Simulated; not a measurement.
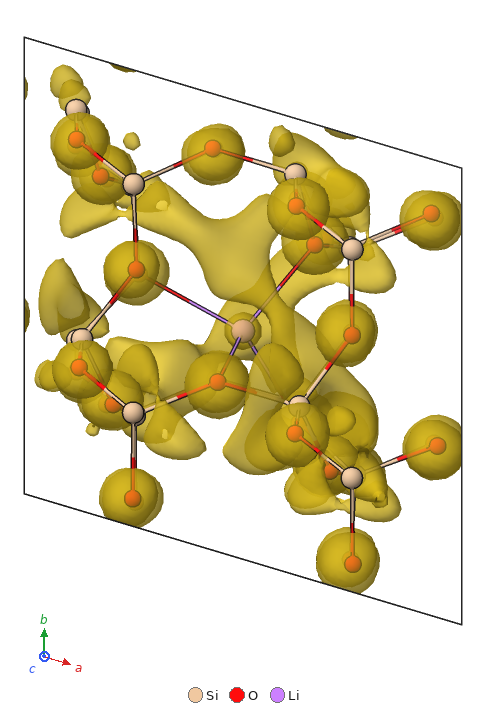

*Interstitial Li in SiO2 (48-site supercell, relaxed). Density of the Kohn–Sham states between −0.25 and +0.25 eV from the Fermi level, scaled to one electron: yellow surface at 0.003 1/Å³, in the supercell (defect at the centre) seen along the c axis.*

Host space group I-42d; k mesh 2×2×2, Gaussian smearing of 0.05 eV; spin-polarised. The Li atom has relaxed 0.6 Å away from where it was put; distances are from its end position. Periodic copies of the defect are only 9.5 Å apart, so its states may overlap. The defect started at one place with small seeded moments; other sites and spin states weren't tried.

Theory: DFT PBE, scalar-relativistic, plane waves, PAW.

In a PAW calculation such maps are meaningful between the atoms, not at the nuclei.

Is this a localised defect state, and where does it sit?

The summed density of these states is spread over much of the cell: about 15 % lies on the five atoms within 2.2 Å of the site, out of 49.
- Shares are sums over atomic cells sized by the Bader volumes.
- Projected on a minimal set of atomic orbitals, a measure other than the cells, its character is Si 3s (40 %), O 2s (25 %) and Si 3p (15 %).
- The window holds 2.2 one-electron states a cell.
- The perfect supercell's gap on this k mesh is 6.0 eV (semilocal functionals narrow gaps, and a coarse mesh can miss the band edges).
- The defect cell has no gap at its Fermi level, and these states belong to a host band.

Time and hardware: 4 timed runs behind this (inputs of 48 to 49 atoms) needed 5.9 s to 4.9 min of wall time each, on 4 threads of Intel Xeon Platinum 8259CL (Skylake/Cascade Lake). Launch command: `dft run input.yaml --threads 4 --pin off --max-ram 10240MiB --backend cpu --events-out ev --progress --plain --runs-dir out`. The machines were shared, and the program was a development build.
